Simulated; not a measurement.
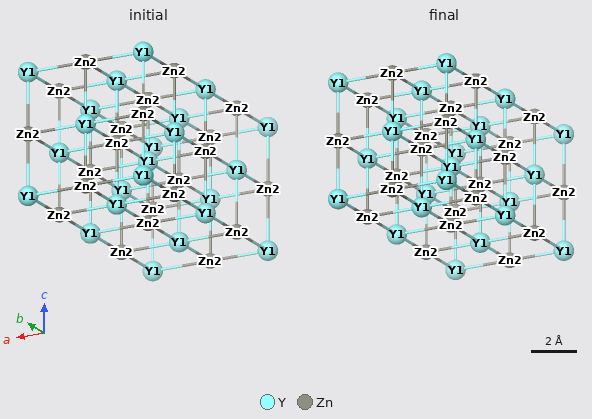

The structure of solid YZn (set up in Fm-3m) before (left) and after (right) a relaxation, at one scale.

The picture is a ball-and-stick view of the conventional cell (4 times the calculation's cell), repeated 1 × 2 × 1 with one cell outlined, seen from a free direction. Lengths and directions refer to the drawn axes.

The run lets cell and atoms move.

The calculation used an electronic-structure code, Kohn-Sham DFT of a periodic cell, PBEsol, built-in PAW.

Input
```yaml
crystal:
  lattice:
    - [0.0, 2.962987, 2.962987]
    - [2.962987, 0.0, 2.962987]
    - [2.962987, 2.962987, 0.0]
  atoms:
    - { symbol: "Y", position: [0.0, 0.0, 0.0] }
    - { symbol: Zn, position: [0.5, 0.5, 0.5] }
hamiltonian:
  xc: pbesol
  pseudopotentials: { kind: paw }
kpoints:
  mp_grid: { grid: [8, 8, 8] }
scf:
  occupations: { method: fermi_dirac, width: 0.05 }
output:
  forces: true
  stress: true
  eigenvalues: true
relax:
  f_tol: 0.01
  max_steps: 40
  cell: { stress_tol: 0.05, p_target: 10.0 }
```

Launched with:
```bash
dft run input.yaml --threads 2 --pin off --max-ram 5632MiB --backend cpu --events-out ev --progress --plain --runs-dir out
```

Summarise the run.

Answer. After 3 accepted moves (4 points after the start) the energy has risen by 0.149 eV per cell of the calculation. With the target pressure of 10 GPa, the enthalpy E + pV changes by −0.389 eV per cell of the calculation. All forces vanish by symmetry, so only the cell relaxes. The pressure goes from −2.58 to 9.95 GPa. The SCF was repeated once at an unchanged geometry on a basis and grid sized afresh for the cell, which shifted the energy by 0.9 meV per cell of the calculation at most. No atom moves by more than 0.005 Å relative to the cell. Cell: a = b = c 5.926 → 5.579 Å (−5.9 %). Volume −16.6 %. Some distances before and after: Y1–Zn2 2.963 → 2.790 Å. The space group stays Fm-3m (No. 225).

Cost: the PBEsol cell relaxation behind this (2 atoms in its input) took 4.6 s of wall time on 2 threads of Arm Neoverse V1, with a peak memory of 0.34 GiB. The host was shared, and the program was a development build.
